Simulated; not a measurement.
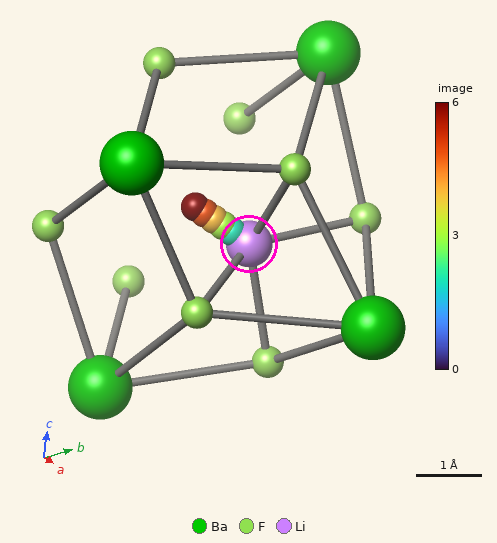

A nudged-elastic-band calculation for a defect cell of composition Ba₈LiF₁₆ (cell charge +1) (25 atoms in the cell). Images are numbered from 0 (start) to 6 (end). The start is drawn whole; smaller spheres mark the moving atoms (Li) in the later images, joined by lines and coloured by the number of the image. A ball-and-stick model of the atoms within 3.5 Å of the middle of the path, seen slightly off an axis. The moving atom is ringed, with any periodic copies. Bonds to atoms that aren't drawn are left out.

Method: DFT PBE, scalar-relativistic, plane waves, PAW. Set-up: plane-wave cutoff 420 eV; k-point mesh 2 × 2 × 2; Gaussian smearing 0.02 eV; 5 movable images; climbing image.

Describe the path and its energy.

The Li atom travels furthest, 1.06 Å from end to end, along [0 −1 1], on a straight line. At the highest image its nearest neighbour (F) is 1.94 Å away, against 2.03 Å at the start. The two ends have the same energy, and the highest point, image 3, lies 0.065 eV above the start. The band converged in 4 iterations. The largest component of the band force went from 0.12 to 0.027 eV/Å. The climbing image converged on the top of the path. Its curvatures weren't checked.

Limits of the set-up: the cell is charged, on a uniform background, and energies carry no finite-size correction.

The run took 4.5 min on 4 threads of Arm Neoverse V1 (shared host), peak memory 3.2 GiB.
